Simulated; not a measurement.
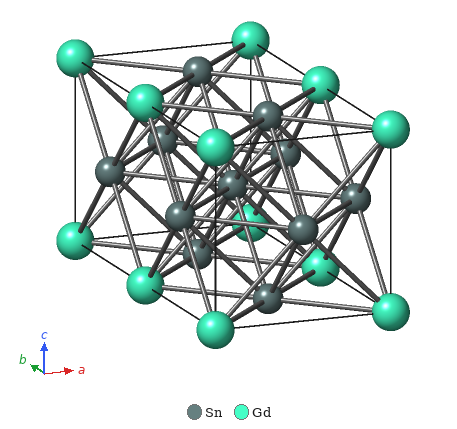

Structure drawing (ball-and-stick), viewed slightly off an axis. The lines enclose the simulation cell; boundary atoms appear with their images.

```yaml
crystal:
  lattice:
    - [4.69190, 0.00000, 0.00000]
    - [0.00000, 9.38380, 0.00000]
    - [0.00000, 0.00000, 4.69190]
  atoms:
    - { symbol: Sn, position: [0.00000, 0.25000, 0.50000] }
    - { symbol: Sn, position: [0.00000, 0.75000, 0.50000] }
    - { symbol: Sn, position: [0.50000, 0.00000, 0.50000] }
    - { symbol: Sn, position: [0.50000, 0.50000, 0.50000] }
    - { symbol: Sn, position: [0.50000, 0.25000, 0.00000] }
    - { symbol: Sn, position: [0.50000, 0.75000, 0.00000] }
    - { symbol: Gd, position: [0.00000, 0.00000, 0.00000] }
    - { symbol: Gd, position: [0.00000, 0.50000, 0.00000] }
```

Level of theory and settings: unnamed code, DFT, PAW plane waves, PBE, an energy cutoff of 420 eV, k-point mesh 5×3×5, Methfessel-Paxton smearing of 0.24 eV, collinear spins. The state is antiferromagnetic.

Q: How charged are the atoms, by the Bader scheme?

A: Gd +1.28 e; Sn -0.43 e.

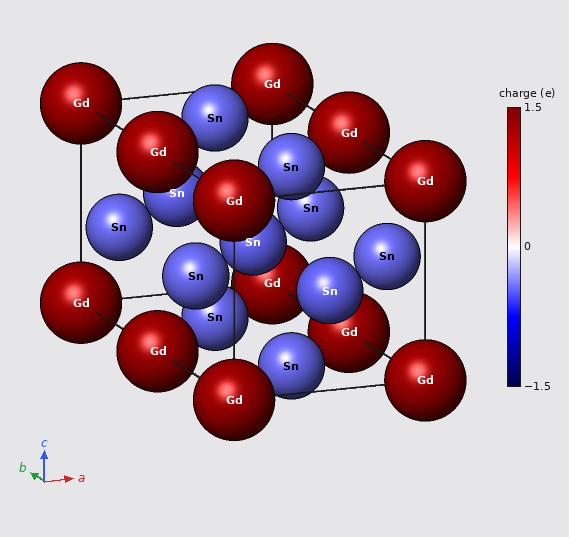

The atoms coloured by those charges.

Note that this is a structure as deposited in the Crystallography Open Database, scaled to 101.4 % of the listed volume, and that it hasn't been relaxed. A calculation with the program used it as input.

Timing: the run behind this (8 atoms in its input) took 45 s (wall time) on one thread (processor not recorded). The program was a development build.
